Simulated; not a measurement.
Read the following structure.

```cif
data_structure
_symmetry_space_group_name_H-M 'P 1'
_symmetry_Int_Tables_number 1
_cell_length_a 2.4557
_cell_length_b 2.4557
_cell_length_c 21.7358
_cell_angle_alpha 90.000
_cell_angle_beta 90.000
_cell_angle_gamma 120.000
_cell_volume 113.52
loop_
_atom_site_label
_atom_site_type_symbol
_atom_site_fract_x
_atom_site_fract_y
_atom_site_fract_z
_atom_site_occupancy
C1 C 0.00000 0.00000 0.91898 1
C2 C 0.33333 0.66667 0.91898 1
C3 C 0.00000 0.00000 0.74769 1
C4 C 0.33333 0.66667 0.74769 1
C5 C 0.66667 0.33333 0.25231 1
C6 C 0.00000 0.00000 0.25231 1
C7 C 0.66667 0.33333 0.08102 1
C8 C 0.00000 0.00000 0.08102 1
C9 C 0.33333 0.66667 0.58565 1
C10 C 0.66667 0.33333 0.58564 1
C11 C 0.33333 0.66667 0.41436 1
C12 C 0.66667 0.33333 0.41435 1
```

Q: What does this file describe?

A: The element is carbon. Its lattice is rhombohedral (trigonal R), its space group R-3m (No. 166). The cell holds twelve atoms. C bonds to three C in a trigonal planar arrangement at 1.42 Å. The contacts within bonding distance build C layers parallel to (001).

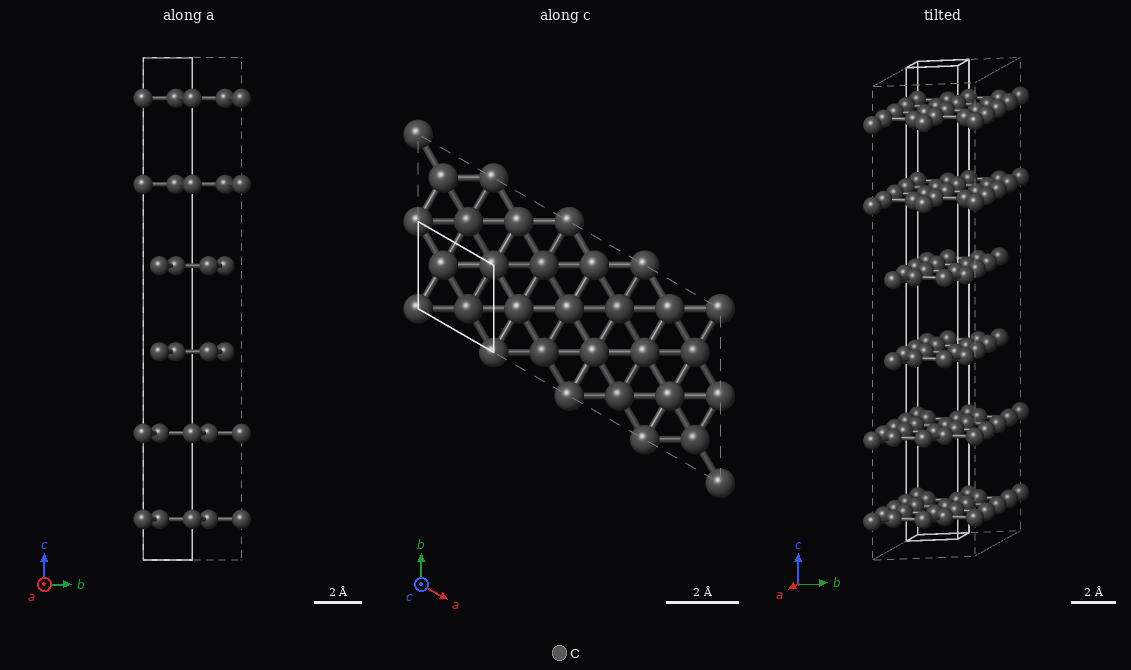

The figure gives a ball-and-stick picture of the atoms, viewed along the a axis, along the c axis and slightly off an axis. The conventional unit cell (solid box) is repeated to 4×2×1 cells.

The initial geometry was a structure listed in the Materials Project. Earlier steps of the study may have refined or changed the cell and positions. It was run through an electronic-structure code as a DFT input.

A run of the calculation behind this (4 atoms in its input, 2 SCF iterations) took 41 s on one thread of Intel Xeon Platinum 8375C (Ice Lake), with a peak memory of 0.67 GiB. Launch command: `dft run input.yaml --threads 1 --pin off --max-ram 2560MiB --backend cpu --events-out ev --progress --plain --runs-dir out`. The host was shared, and the program was a development build.
